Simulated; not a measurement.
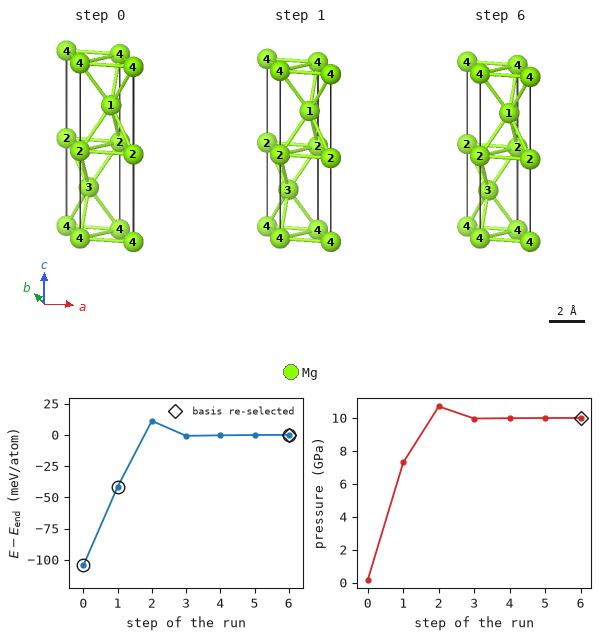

Frames of a relaxation of solid Mg (set up in P6_3/mmc), marked on the history of the run. The picture is a ball-and-stick view of the cell of the calculation, seen slightly off an axis.

The run lets cell and atoms move.

Theory: Kohn-Sham DFT of a periodic cell, PBEsol, built-in PAW.

Input file:
```yaml
crystal:
  lattice:
    - [3.1768261656, 0.0, 0.0]
    - [-1.5884130828, 2.7512121628, 0.0]
    - [0.0, 0.0, 10.31886201]
  atoms:
    - { symbol: Mg, position: [0.6666666667, 0.3333333333, 0.75] }
    - { symbol: Mg, position: [0.0, 0.0, 0.5] }
    - { symbol: Mg, position: [0.3333333333, 0.6666666667, 0.25] }
    - { symbol: Mg, position: [0.0, 0.0, 0.0] }
hamiltonian:
  xc: pbesol
  pseudopotentials: { kind: paw }
kpoints:
  mp_grid: { grid: [10, 10, 3] }
scf:
  occupations: { method: fermi_dirac, width: 0.05 }
output:
  forces: true
  stress: true
  eigenvalues: true
relax:
  f_tol: 0.01
  max_steps: 40
  cell: { stress_tol: 0.05, p_target: 10.0 }
```

Command:
```bash
dft run input.yaml --threads 2 --pin off --max-ram 5632MiB --backend cpu --events-out ev --progress --plain --runs-dir out
```

**What happens along the run?**

After 5 accepted moves (6 points after the start) the energy has risen by 104 meV per atom. With the target pressure of 10 GPa, the enthalpy E + pV changes by −133 meV per atom. All forces vanish by symmetry, so only the cell relaxes. The pressure goes from 0.18 to 10.00 GPa. The SCF was repeated once at an unchanged geometry on a basis and grid sized afresh for the cell, which shifted the energy by 0.1 meV per atom at most. The atoms keep their places relative to the cell (all moves are under 0.005 Å). Cell: a = b 3.177 → 2.986 Å (−6.0 %), c 10.319 → 9.711 Å (−5.9 %). Volume −16.9 %. Among the contacts that change: Mg1–Mg1 3.177 → 2.986 Å, Mg1–Mg2 3.165 → 2.978 Å. The space group stays P6_3/mmc (No. 194). Cost: 2.9 s on 2 threads of AMD EPYC 9R45 96-Core Processor (Zen 5) (shared host), peak memory 0.43 GiB. Energy changes below include the shifts from bases selected anew. From step 0 to 1: volume −13.4 %, energy +62.9 meV per atom. From step 1 to 6: volume −4.0 %, energy +41.5 meV per atom.
